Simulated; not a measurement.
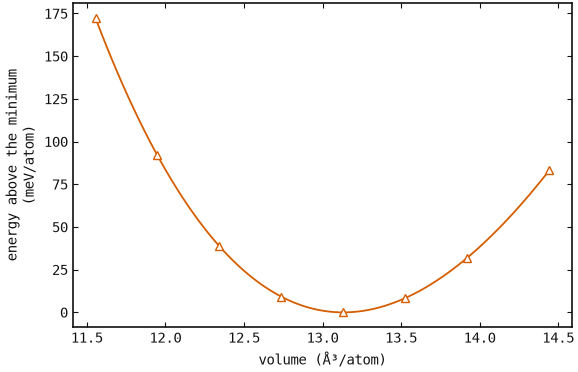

The figure shows the energy above the minimum against volume for TaN, space group P6_3mc (No. 186).

Starting cell:
```
Ta N
1.0
     3.15189    0.00000    0.00000
    -1.57595    2.72962    0.00000
     0.00000    0.00000    6.10500
Ta N
2 2
Direct
  0.33333 0.66667 0.03055
  0.66667 0.33333 0.53055
  0.33333 0.66667 0.35445
  0.66667 0.33333 0.85445
```

How it was computed, with an electronic-structure code: third-order Birch-Murnaghan fit to density functional energies at scaled volumes of the given relaxed cell, shape and atoms relaxed at each volume; energies count from the fitted minimum; plane waves with PAW datasets, Γ-centred k mesh. Level: PBE, no spin polarisation.

| setting | value |
| --- | --- |
| wave cutoff | 420 eV |
| k mesh | 18×18×8 |
| occupations | Gaussian |
| smearing width | 0.1 eV |

From this curve and the settings, what does the calculation give for the pressure at the same points?

The pressure falls from 38.80 GPa at volume 11.555 Å³/atom to −18.72 GPa at 14.444 Å³/atom, and changes sign near 13.13 Å³/atom.

| volume (Å³/atom) | pressure (GPa) |
| --- | --- |
| 11.555 | 38.80 |
| 11.949 | 26.91 |
| 12.343 | 16.62 |
| 12.737 | 7.71 |
| 13.131 | −0.02 |
| 13.525 | −6.66 |
| 13.919 | −12.36 |
| 14.444 | −18.72 |

Wall-clock times with 4 atoms in the input, where recorded: PBE cell relaxation, 42 s on 2 threads of Arm Neoverse V1; PBE fixed-volume relaxation (7 runs), 55 to 92 s each on one thread of AMD EPYC 7R43 (Zen 3). This isn't a like-for-like benchmark. The hosts were shared, and the program was a development build.
